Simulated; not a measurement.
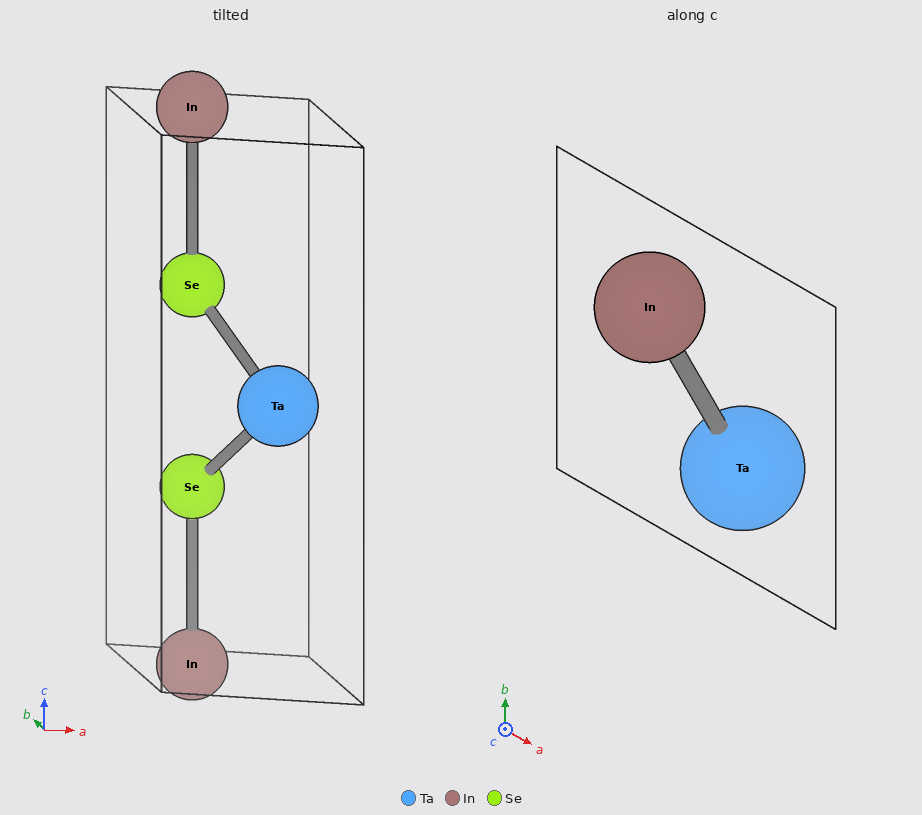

The image is a ball-and-stick drawing of a crystal, viewed slightly off an axis and along the c axis. One conventional unit cell is outlined, and atoms on its boundary appear in each equivalent place.

Bonds are drawn for In–Se up to 3.41 Å, Se–Ta up to 3.25 Å (cut-off distances).

Question: Work out the formula from the picture.

Answer: TaInSe2. The cell holds 1 Ta, 1 In, 2 Se, counting shared atoms by their share.

Question: Lattice type?

Answer: Primitive hexagonal.

Question: Give the space group.

Answer: P-6m2 (No. 187), with Ta on 1f, In on 1c and Se on 2h.

Question: What is the dimensionality of the bonded network?

Answer: The bonds build a three-dimensional framework.

The structure was taken from a structure listed in the Materials Project. Cell shown after relaxation with the program, DFT PBE+D3(BJ), scalar-relativistic, plane waves, PAW.

Cost: the PBE+D3(BJ) cell relaxation behind this (4 atoms in its input) took 3.4 min of wall time on one thread of Arm Neoverse V2. The host was shared, so the time is rough. The program was a development build.
